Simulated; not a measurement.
A point defect in SiO2. A set of calculations on one system.

Supercell: a = 9.50 Å, b = 9.50 Å, c = 10.06 Å, α = 118.17°, β = 118.17°, γ = 90.00°.

The calculation used DFT PBE, scalar-relativistic, plane waves, PAW.

Core electrons are frozen (PAW), so the maps are meaningful between the atoms, not at the nuclei.

### 1. The defect

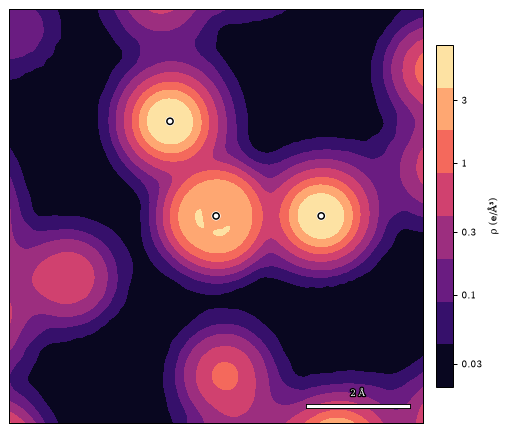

A point defect in SiO2, in a 48-site supercell (relaxed): valence pseudo-density, on a plane through the defect site (centre) and two of its neighbours; periodic copies of the defect may show near the edges. Circles mark nuclei.

Host space group I-42d; k mesh 2×2×2, Gaussian smearing of 0.05 eV; spin-polarised. The whole host distorts in the relaxation (its database cell isn't a minimum at this level), so more than the defect changes. Periodic copies of the defect are only 9.5 Å apart, so its states may overlap. The defect started at one place with small seeded moments; other sites and spin states weren't tried.

Which defect is it: interstitial Li, interstitial H or Y on a silicon site?

Answer. Y on a silicon site: the site holds an atom whose density differs from that of its host twins. Counted by group (filled d shells left out), the cell holds 1 valence electron fewer than the perfect one.

### 2. Spin

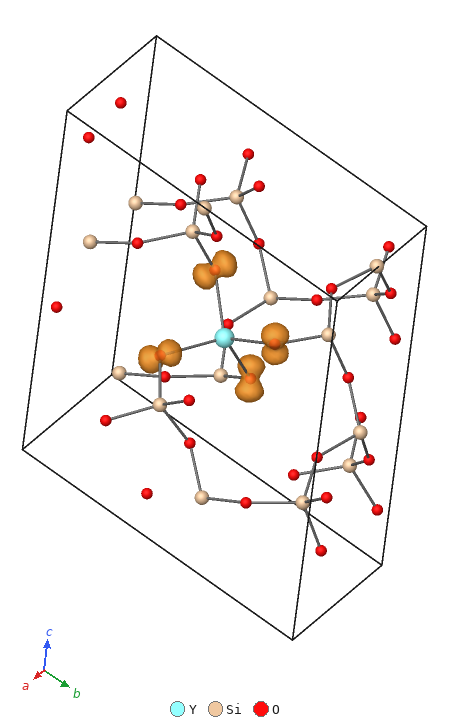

Y on a silicon site in SiO2 (48-site supercell, relaxed). Spin density (up less down): orange surfaces at +0.1, none at −0.1 e/Å³, in the supercell (defect at the centre) seen slightly off an axis.

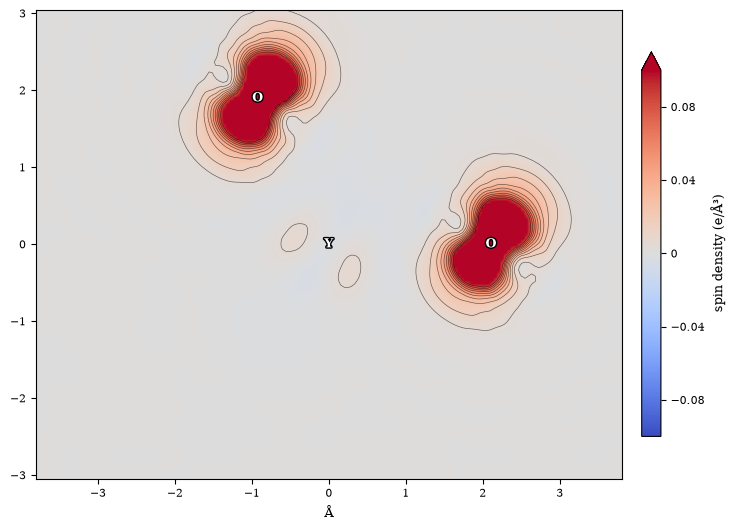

Also shown: a map on a plane through the defect site (centre) and two of its neighbours; periodic copies of the defect may show near the edges.

What does the spin density show?

Answer. The supercell carries 1.0 μB.
- The unpaired spin is localised: about 90 % of it stands above the even share that like atoms far from the site hold, and about 75 % lies on the five atoms within 2.2 Å of the site, out of 48. The largest shares are on four O atoms 2.1 Å from the site (75 % together).
- Shares are sums over atomic cells sized by the Bader volumes.
- Semilocal functionals tend to spread such a state over equivalent atoms; it may sit on fewer of them in truth.
- Semilocal functionals spread out holes in oxides and halides, where they can trap themselves on one or two anions.

### 3. States near the Fermi level

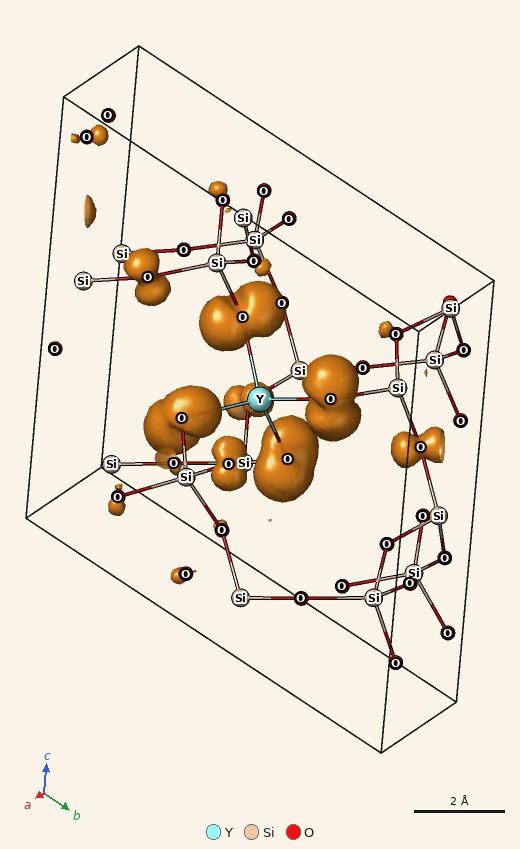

Y on a silicon site in SiO2 (48-site supercell, relaxed). Density of the Kohn–Sham states between −0.25 and +0.25 eV from the Fermi level, scaled to one electron: orange surface at 0.02 1/Å³, in the supercell (defect at the centre) seen slightly off an axis.

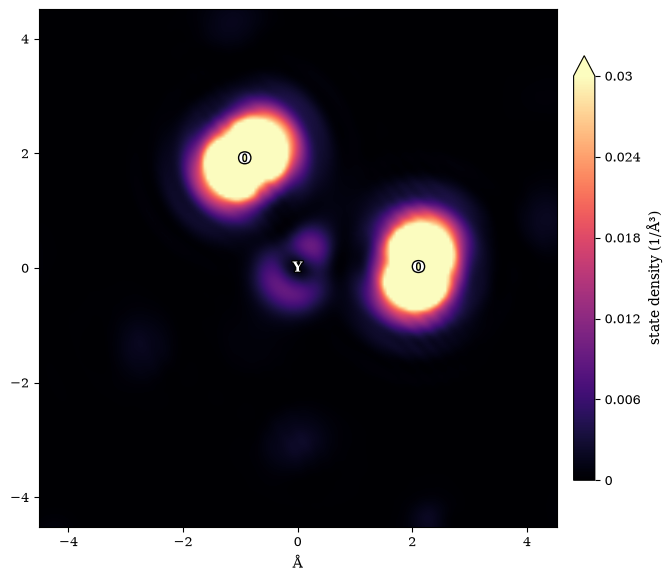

Also shown: a map on a plane through the defect site (centre) and two of its neighbours; periodic copies of the defect may show near the edges.

Describe this state.

Answer. The summed density of these states is localised: about 90 % of it stands above the even share that like atoms far from the site hold, and about 70 % lies on the five atoms within 2.2 Å of the site, out of 48. The largest shares are on four O atoms 2.1 Å from the site (65 % together). Shares are sums over atomic cells sized by the Bader volumes. Semilocal functionals tend to spread such a state over equivalent atoms; it may sit on fewer of them in truth. Semilocal functionals spread out holes in oxides and halides, where they can trap themselves on one or two anions. Projected on a minimal set of atomic orbitals, a measure other than the cells, its character is O 2p (over 95 %). The window holds 4.1 one-electron states a cell. The perfect supercell's gap on this k mesh is 6.0 eV (semilocal functionals narrow gaps, and a coarse mesh can miss the band edges).

### 4. Changing the charge

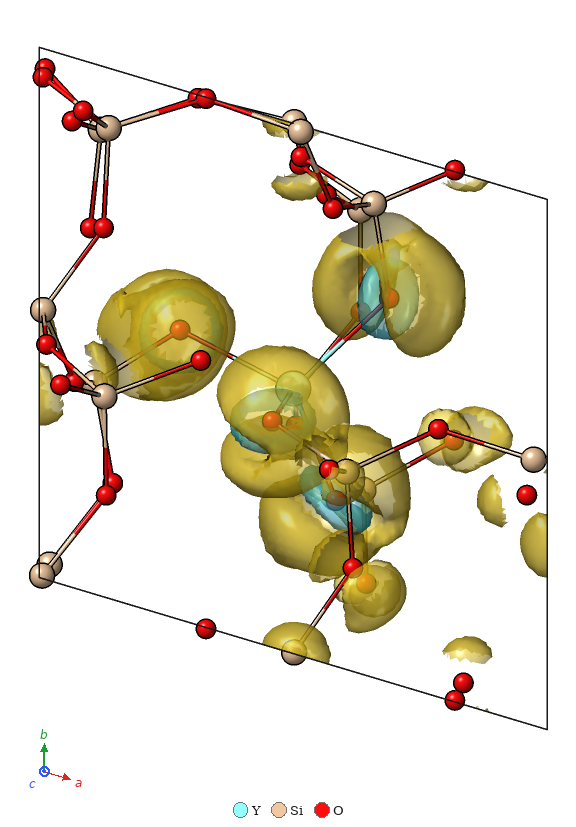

Y on a silicon site in SiO2 (48-site supercell, charge −1 at the neutral defect's positions). Change of density from the neutral defect, for each electron added, positive where density is gained: yellow surfaces at +0.008 and cyan ones at −0.008 1/Å³, in the supercell (defect at the centre) seen along the c axis (the regions close to the nuclei are left out). Cores are masked to 1.0 Å (Y), 0.8 Å (Si) and 0.6 Å (O).

Host space group I-42d; k mesh 2×2×2, Gaussian smearing of 0.05 eV; spin-polarised; the charge is compensated by a uniform background, with no correction for the cell's size. The whole host distorts in the relaxation (its database cell isn't a minimum at this level), so more than the defect changes. Periodic copies of the defect are only 9.5 Å apart, so its states may overlap. The defect started at one place with small seeded moments; other sites and spin states weren't tried.

Where does the charge come from or go?

Answer. The map is the change of the whole density, so it holds the host's screening as well as the carrier: about 65 % of it stands above the even share that like atoms far from the site hold, and about 50 % lies on the five atoms within 2.2 Å of the site, out of 48. The largest shares are on four O atoms 2.1 Å from the site (50 % together).
- Shares are sums over atomic cells sized by the Bader volumes.
- The moment goes from 1.0 to 0.0 μB.
- The moment changes by about one μB, so the electron added is of one spin; this alone doesn't say whether it belongs to the defect or to a host band.
- The neutral cell has no gap at its Fermi level: its highest electrons sit in a partly filled band, so moments needn't be whole; PBE's narrow gaps, its spreading of carriers and the small cell can add to this.

Run times: 4.3 min (neutral defect), 8.4 s (perfect supercell), 53 s (state densities) and 3.5 min (charged defect), on 4 threads of Arm Neoverse V1, with other jobs on the host.
